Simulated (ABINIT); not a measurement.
# TaSi2 (P6_222) in ABINIT: a series of runs

One crystal, TaSi2, is run at these levels: r2SCAN, PBE; tasks: band structure.

All numbers are computed with ABINIT 10.8.3 (patched build); they aren't measurements. Logs are shortened: lines on timing, memory, paths and dates and some standing lists are left out, and cuts for length are marked. The log counts tension as positive stress, the text compression.

## Step 1: The crystal as given

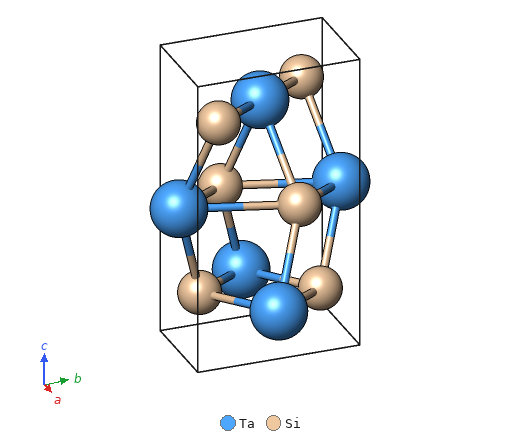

The structure, seen slightly off an axis (tantalum blue, silicon light orange).

## Step 2: Band structure, r2SCAN

run.abi

```
ndtset 2

pp_dirpath "./"
pseudos "Ta.GGA_PBE-JTH.xml, Si.GGA_PBE-JTH.xml"

acell 3*1.0
rprim
     9.0328908757     0.0000000000     0.0000000000
    -4.5164454379     7.8227129680     0.0000000000
     0.0000000000     0.0000000000    12.4041622820
ntypat 2
znucl 73 14
natom 9
typat 1 1 1 2 2 2 2 2 2
xred
     0.0000000000     0.5000000000     0.1666666667
     0.5000000000     0.5000000000     0.8333333333
     0.5000000000     0.0000000000     0.5000000000
     0.3333000000     0.1666500000     0.1666666667
     0.1666500000     0.8333500000     0.8333333333
     0.8333500000     0.6667000000     0.5000000000
     0.6667000000     0.8333500000     0.1666666667
     0.8333500000     0.1666500000     0.8333333333
     0.1666500000     0.3333000000     0.5000000000

ecut 23.0
pawecutdg 45.0

ixc -497498
usekden 1
pawxcdev 0

occopt 3
tsmear 0.05 eV

nstep 100

iomode 3
prtwf 0
prteig 0
prtebands 0
enunit 1
prtden1 1
prtkden1 1
prtvha1 1
prtvclmb1 1
prtpot1 1

kptopt1 1
ngkpt1 6 6 3
nshiftk1 1
shiftk1 0.0 0.0 0.0
nband1 38
tolvrs1 1.0e-7

iscf2 -2
getden2 1
getkden2 1
nband2 44
nbdbuf2 4
tolwfr2 1.0e-11
kptopt2 -7
ndivsm2 5
prteig2 1
prtvol2 -3
kptbounds2
     0.0000000000     0.0000000000     0.0000000000
     0.5000000000     0.0000000000     0.0000000000
     0.3333333333     0.3333333333     0.0000000000
     0.0000000000     0.0000000000     0.0000000000
     0.0000000000     0.0000000000     0.5000000000
     0.5000000000     0.0000000000     0.5000000000
     0.3333333333     0.3333333333     0.5000000000
     0.0000000000     0.0000000000     0.5000000000
```

Potentials or basis: JTH PAW PBE v2.0.

Launch:

```console
$ mpirun --bind-to none -np 4 abinit run.abi > log 2>&1
```

run.abo:

```text
.Version 10.8.3 of ABINIT
 DATASET    1 : space group P6_2 2 2 (#180); Bravais hP (primitive hexag.)
================================================================================
 Values of the parameters that define the memory need for DATASET  1.
     intxc =       0    ionmov =       0      iscf =      17    lmnmax =      18
     lnmax =       6     mgfft =      54  mpssoang =       3    mqgrid =    3746
     natom =       9  nloc_mem =       2    nspden =       1   nspinor =       1
    nsppol =       1      nsym =      12    n1xccc =       1    ntypat =       2
    occopt =       3   xclevel =       2
       mpw =        4633          nfft =       86400          nkpt =          14
Pmy_natom=         3
 PAW method is used; the additional fine FFT grid is defined by:
   mgfftf=        80    nfftf =    288000
================================================================================
================================================================================

 DATASET    2 : space group P6_2 2 2 (#180); Bravais hP (primitive hexag.)
================================================================================
 Values of the parameters that define the memory need for DATASET  2.
     intxc =       0    ionmov =       0      iscf =      -2    lmnmax =      18
     lnmax =       6     mgfft =      54  mpssoang =       3    mqgrid =    3746
     natom =       9  nloc_mem =       2    nspden =       1   nspinor =       1
    nsppol =       1      nsym =      12    n1xccc =       1    ntypat =       2
    occopt =       3   xclevel =       2
       mpw =        4649          nfft =       86400          nkpt =          54
Pmy_natom=         3
 PAW method is used; the additional fine FFT grid is defined by:
   mgfftf=        80    nfftf =    288000
================================================================================
================================================================================

--------------------------------------------------------------------------------
------------- Echo of variables that govern the present computation ------------
--------------------------------------------------------------------------------
 -outvars: echo values of preprocessed input variables --------
            acell      1.0000000000E+00  1.0000000000E+00  1.0000000000E+00 Bohr
              amu      1.80947900E+02  2.80855000E+01
             ecut      2.30000000E+01 Hartree
           enunit           1
           getden1          0
           getden2          1
          getkden1          0
[... 1305 lines left out ...]
   7.71903   10.46660   10.46665   10.81192   10.86673   10.89074   11.32668   11.32670
  11.46654   11.46654   11.83606   11.83606
 kpt#   2, nband= 44, wtk=  1.00000, kpt=  0.0556  0.0000  0.0000 (reduced coord)
 -62.54826  -62.53084  -62.53069  -28.56677  -28.55541  -28.54644  -28.45806  -28.45674
 -28.37837  -28.36534  -28.36334  -28.34517   -7.00995   -3.54336   -3.53939   -0.02396
   0.45134    0.62442    1.24761    1.37359    1.86921    2.90333    3.10301    3.17344
   4.13710    4.26272    4.32432    4.37425    4.60416    4.66433    4.78496    5.02495
   7.74128   10.22936   10.37742   10.67937   10.81306   11.08752   11.18437   11.31274
  11.37800   11.42286   11.85904   11.95406
 kpt#   3, nband= 44, wtk=  1.00000, kpt=  0.1111  0.0000  0.0000 (reduced coord)
 -62.54790  -62.53117  -62.53068  -28.57672  -28.55726  -28.53749  -28.46032  -28.45533
 -28.37753  -28.36772  -28.36007  -28.34551   -6.91353   -3.48505   -3.46755   -0.57836
[... 347 lines left out ...]
 kpt#  53, nband= 44, wtk=  1.00000, kpt=  0.0333  0.0333  0.5000 (reduced coord)
 -62.54244  -62.54228  -62.52492  -28.60588  -28.51607  -28.51559  -28.46366  -28.43992
 -28.43493  -28.36279  -28.36265  -28.33429   -5.99658   -5.99616   -1.47710   -0.01075
   0.08565    0.91789    1.25188    1.34621    1.52990    2.14229    2.21017    2.66134
   4.30559    4.31027    4.37875    4.43654    4.77773    4.91670    5.11700    8.17184
   8.21582    9.78658    9.81544   10.08667   10.56825   10.71942   10.72092   11.16404
  11.26583   11.42899   11.72749   11.86193
 kpt#  54, nband= 44, wtk=  1.00000, kpt=  0.0000  0.0000  0.5000 (reduced coord)
 -62.54244  -62.54238  -62.52475  -28.60592  -28.51392  -28.51391  -28.45903  -28.44120
 -28.44119  -28.36271  -28.36270  -28.33408   -6.02887   -6.02879   -1.49708    0.19877
   0.38480    0.95129    0.95130    1.71128    1.71130    1.76893    1.76911    2.64091
   4.30782    4.30784    4.43882    4.53887    4.78653    4.78656    5.13714    8.19802
   8.19812   10.08594   10.08594   10.40806   10.55559   10.55566   10.56726   11.14197
  11.16122   11.37785   11.74706   11.74707

== END DATASET(S) ==============================================================
================================================================================

 -outvars: echo values of variables after computation  --------
            acell      1.0000000000E+00  1.0000000000E+00  1.0000000000E+00 Bohr
           etotal1    -6.4672779237E+01
            fcart1    -3.8549410571E-19 -5.7824115862E-19 -8.7846408343E-23
                      -3.8549410571E-19 -5.7824115869E-19 -1.8626620960E-23
                      -3.8549410577E-19 -5.7824115868E-19 -8.7846408343E-23
                      -1.3126169494E-02 -7.5783974911E-03 -8.7846408343E-23
                      -1.3126169494E-02  7.5783974909E-03  2.1449001849E-22
                      -3.8549410577E-19  1.5156794982E-02 -8.7846408343E-23
                       1.3126169494E-02  7.5783974911E-03 -8.7846408343E-23
                       1.3126169494E-02 -7.5783974909E-03  3.3121505253E-22
                      -3.8549410577E-19 -1.5156794982E-02 -8.7846408343E-23
            rprim      9.0328908757E+00  0.0000000000E+00  0.0000000000E+00
                      -4.5164454379E+00  7.8227129680E+00  0.0000000000E+00
                       0.0000000000E+00  0.0000000000E+00  1.2404162282E+01
           strten1     2.2010408873E-05  2.2010408703E-05 -7.3426450688E-05
                       0.0000000000E+00  0.0000000000E+00  1.3595616934E-13
           xangst     -1.1949999992E+00  2.0698007136E+00  1.0939999993E+00
                       1.1949999992E+00  2.0698007136E+00  5.4699999963E+00
                       2.3899999984E+00 -3.0639205449E-16  3.2819999978E+00
                       1.1948804992E+00  6.8986457786E-01  1.0939999993E+00
                      -1.1951194992E+00  3.4497368494E+00  5.4699999963E+00
                       2.3899999984E+00  2.7598722716E+00  3.2819999978E+00
                       1.1951194992E+00  3.4497368494E+00  1.0939999993E+00
                       3.5851194976E+00  6.8986457786E-01  5.4699999963E+00
                      -8.8190617327E-12  1.3797291557E+00  3.2819999978E+00
             xred     -5.9382921874E-17  5.0000000000E-01  1.6666666667E-01
                       5.0000000000E-01  5.0000000000E-01  8.3333333333E-01
                       5.0000000000E-01 -7.4014868308E-17  5.0000000000E-01
                       3.3330000000E-01  1.6665000000E-01  1.6666666667E-01
                       1.6665000000E-01  8.3335000000E-01  8.3333333333E-01
                       8.3335000000E-01  6.6670000000E-01  5.0000000000E-01
                       6.6670000000E-01  8.3335000000E-01  1.6666666667E-01
                       8.3335000000E-01  1.6665000000E-01  8.3333333333E-01
                       1.6665000000E-01  3.3330000000E-01  5.0000000000E-01
 Calculation completed.
```

It took 19 min on 4 MPI ranks of Arm Neoverse V2, shared host; peak memory 1.1 GiB.

What came out:

```yaml
Free_energy: -1759.8360 eV
Pressure: 0.3 GPa
Largest_force: 0.779 eV/Å
Band_gap_on_the_k_mesh: none (metal or under the smearing width)
Valence_electrons_inside_the_program's_atomic_spheres: Ta 10.71, 10.73; Si 1.52
```

Forces in eV/Å, atoms in the order of the input:
```
Ta   0.000  0.000  0.000
Ta   0.000  0.000  0.000
Ta   0.000  0.000  0.000
Si  -0.675 -0.390  0.000
Si  -0.675  0.390  0.000
Si   0.000  0.779  0.000
Si   0.675  0.390  0.000
Si   0.675 -0.390  0.000
Si   0.000 -0.779  0.000
```

Stress tensor (GPa, compression positive):
```
-0.65  0.00  0.00
 0.00 -0.65  0.00
 0.00  0.00  2.16
```

Levels at the corners of the path, in eV from the Fermi level:
```tsv
point	band 28	band 29	band 30	band 31	band 32	band 33	band 34	band 35
Γ	-2.69	-2.50	-2.49	-2.49	-2.06	0.63	3.38	3.38
M	-2.15	-1.21	-0.83	-0.04	0.10	0.81	1.23	1.74
K	-1.87	-1.87	-1.80	0.41	0.41	0.56	2.32	2.32
Γ	-2.69	-2.50	-2.49	-2.49	-2.06	0.63	3.38	3.38
A	-2.55	-2.30	-2.30	-1.95	1.11	1.11	3.00	3.00
L	-2.19	-2.10	-1.83	-0.82	-0.18	1.59	2.04	2.62
H	-2.59	-0.81	-0.81	-0.10	-0.10	1.09	1.64	1.64
A	-2.55	-2.30	-2.30	-1.95	1.11	1.11	3.00	3.00
```

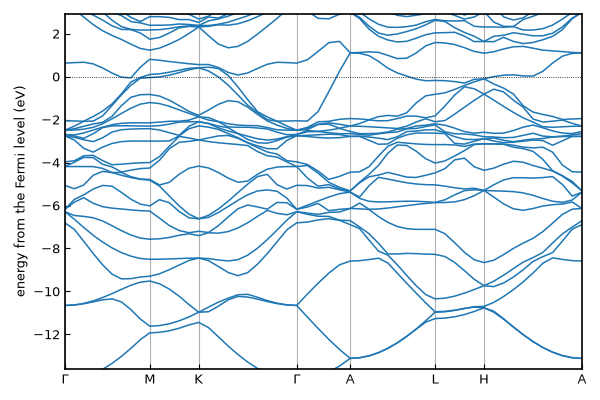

Bands along the path. Deeper bands lie below the picture.

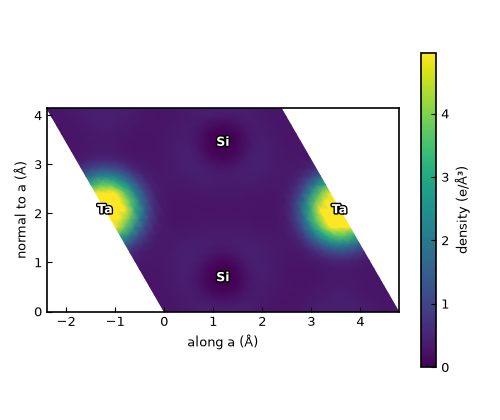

Electron density as the program wrote it (valence pseudo-density with compensation charges) in the ab plane at z = 0.167 (fractional), which holds Ta and Si.

Caveat: totals of a meta-GGA on PAW files have another zero than those of a GGA; the PAW data sets were made with another functional, which shifts forces and pressure a little; spin-orbit coupling is left out, which moves the levels of the heavy elements; the cell's inner coordinates are idealised or old, which leaves forces on the atoms.

## Step 3: Band structure, PBE

run.abi, as its differences from that of step 2:

```diff
@@ -25,8 +25,7 @@
 
-ecut 23.0
-pawecutdg 45.0
+ecut 19.0
+pawecutdg 38.0
+pawxcdev 0
 
-ixc -497498
-usekden 1
-pawxcdev 0
+ixc 11
 
@@ -43,3 +42,2 @@
 prtden1 1
-prtkden1 1
 prtvha1 1
@@ -49,3 +47,3 @@
 kptopt1 1
-ngkpt1 6 6 3
+ngkpt1 7 7 4
 nshiftk1 1
@@ -53,3 +51,3 @@
 nband1 38
-tolvrs1 1.0e-7
+tolvrs1 1.0e-9
 
@@ -57,3 +55,2 @@
 getden2 1
-getkden2 1
 nband2 44
```

Potentials or basis: JTH PAW PBE v2.0.

Launch:

```console
$ mpirun --bind-to none -np 4 abinit run.abi > log 2>&1
```

Wall time 4.8 min (4 MPI ranks of Arm Neoverse V2, shared host); peak memory 0.68 GiB.

Results (log left out):

```
Free energy                                           : -5469.0304 eV
Pressure                                              : 3.4 GPa
Largest force                                         : 0.785 eV/Å
Band gap on the k mesh                                : none (metal or under the smearing width)
Valence electrons inside the program's atomic spheres : Ta 10.72; Si 1.54
```

Forces on the atoms (eV/Å):
```
Ta   0.000  0.000  0.000
Ta   0.000  0.000  0.000
Ta   0.000  0.000  0.000
Si  -0.680 -0.392  0.000
Si  -0.680  0.392  0.000
Si   0.000  0.785  0.000
Si   0.680  0.392  0.000
Si   0.680 -0.392  0.000
Si   0.000 -0.785  0.000
```

Stress tensor (GPa, compression positive):
```
2.49 0.00 0.00
0.00 2.49 0.00
0.00 0.00 5.27
```

Levels at the corners of the path, in eV from the Fermi level:
```
point  band 27  band 28  band 29  band 30  band 31  band 32  band 33  band 34  band 35  band 36
    Γ    -2.53    -2.53    -2.29    -2.29    -2.27    -1.81     0.57     3.15     3.15     3.43
    M    -2.16    -2.03    -1.14    -0.78    -0.02     0.15     0.79     1.18     1.65     2.04
    K    -1.96    -1.76    -1.76    -1.68     0.43     0.43     0.56     2.22     2.22     2.23
    Γ    -2.53    -2.53    -2.29    -2.29    -2.27    -1.81     0.57     3.15     3.15     3.43
    A    -2.51    -2.38    -2.05    -2.05    -1.70     1.04     1.04     2.80     2.80     3.19
    L    -2.07    -2.07    -1.99    -1.73    -0.76    -0.15     1.52     1.92     2.43     2.51
    H    -2.59    -2.39    -0.75    -0.75    -0.09    -0.09     1.02     1.54     1.54     2.19
    A    -2.51    -2.38    -2.05    -2.05    -1.70     1.04     1.04     2.80     2.80     3.19
```

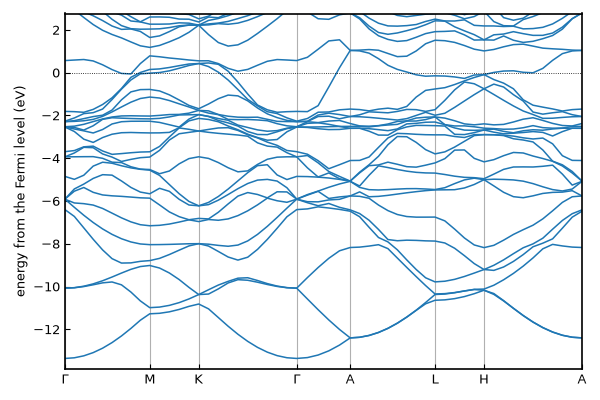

Bands along the path. Deeper bands lie below the picture.

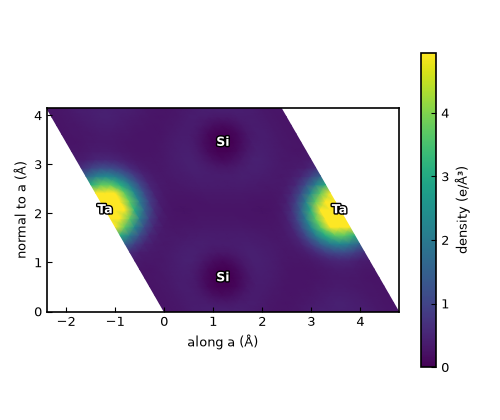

Electron density as the program wrote it (valence pseudo-density with compensation charges) in the ab plane at z = 0.167 (fractional), which holds Ta and Si.

Caveat: spin-orbit coupling is left out, which moves the levels of the heavy elements; the cell's inner coordinates are idealised or old, which leaves forces on the atoms.
